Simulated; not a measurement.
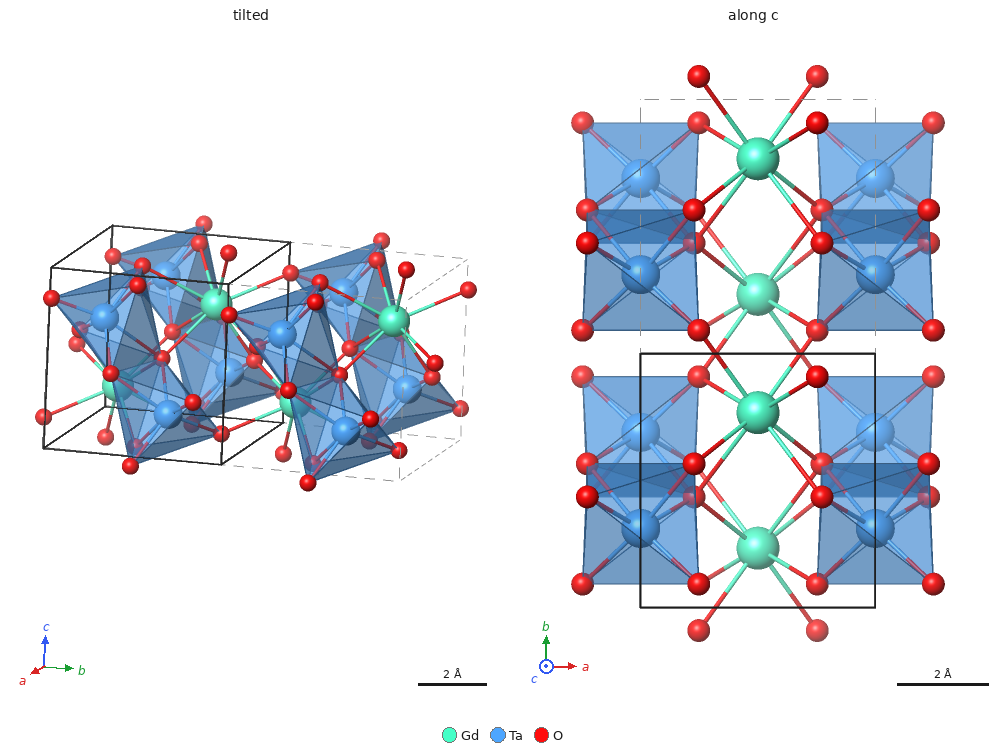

We look at a polyhedral model of the crystal slightly off an axis and along the c axis. Shown are 1×2×1 repeats of the conventional unit cell, one of them outlined in solid lines. Some neighbours outside the box are added. Cell: a = 5.208 Å, b = 5.596 Å, c = 5.399 Å, α = 90.00°, β = 96.71°, γ = 90.00°.

Caption:

- Chemical formula GdTaO4.
- It belongs to space group P2/c (No. 13) and has a primitive monoclinic lattice.
- Atoms per cell: 12 (2 Gd, 2 Ta, 8 O).
- About every Gd there are eight O at about 2.3 to 2.6 Å. Ta is linked to six O at about 1.9 to 2.2 Å. O takes two kinds of site: 4g with two Gd and two Ta in a distorted tetrahedral arrangement (about 2.4 to 2.6 Å to Gd, 2.0 to 2.2 Å to Ta); 4g with two Gd and one Ta (about 2.3 to 2.4 Å to Gd, 1.9 Å to Ta). Not all metal-metal contacts are counted.
- The bonds build a three-dimensional framework.

Provenance: a structure as deposited in the Crystallography Open Database. It was relaxed at fixed volume with DFT PBE+U, scalar-relativistic, plane waves, PAW.

Timing: the PBE+U fixed-volume relaxation behind this (12 atoms in its input) took 66 s on 4 threads of Arm Neoverse V2, with a peak memory of 1.1 GiB. The command was `dft run input.yaml --threads 4 --pin off --max-ram 8192MiB --backend cpu --events-out ev --progress --plain --runs-dir out`. The host was shared, and the program was a development build.
